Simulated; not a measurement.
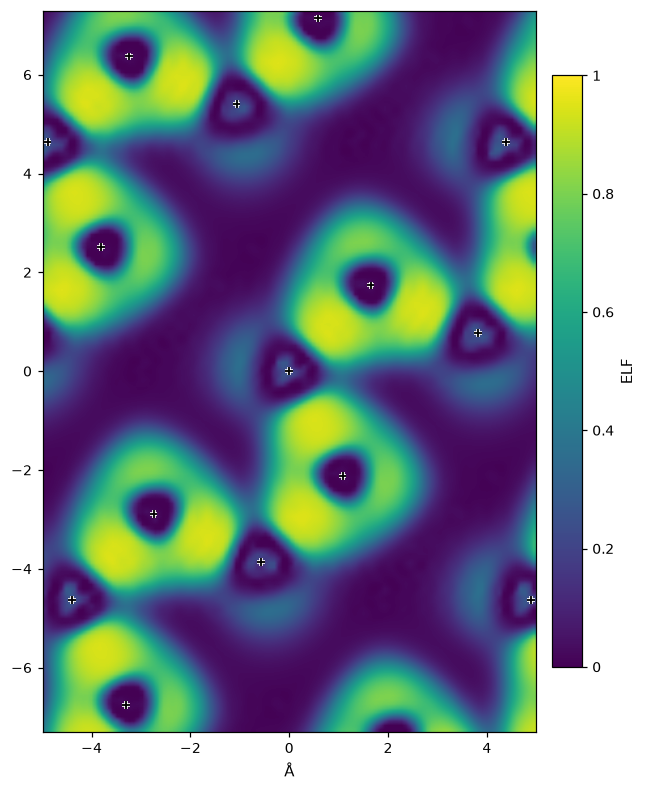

The electron localisation function on a plane through atoms (crosses mark nuclei in the plane).

All numbers below come from an electronic-structure code, DFT PBE, scalar-relativistic, plane waves, PAW.

Candidates:
A. AlP, a = 9.28 Å, b = 9.28 Å, c = 9.28 Å, α = 77.90°, β = 77.90°, γ = 77.90°. Space group P6₃mc; a structure from a database of computed crystals, not necessarily the ambient phase.
B. Al₁₈CuP₁₈ (cell charge +1, with a compensating background) (cell with a defect), a = 9.28 Å, b = 9.28 Å, c = 9.28 Å, α = 77.90°, β = 77.90°, γ = 77.90°. The program warned that a starting moment wasn't kept; spin-polarised, but the moments vanished.

Q: Which system is this?

A: Candidate A: AlP on the (11̄0) plane of the calculation cell, which holds Al and P. Al–P (2.39 Å): the ELF peaks at about 0.95 between the atoms: localised, covalent bonding.

Time and hardware: of two timed runs behind this (inputs of 36 to 37 atoms), the shorter needed 12 s of wall time and the longer 85 s, on 4 threads of AMD EPYC 7R43 (Zen 3) or Arm Neoverse V2. The hosts were shared with other jobs. The program was a development build.
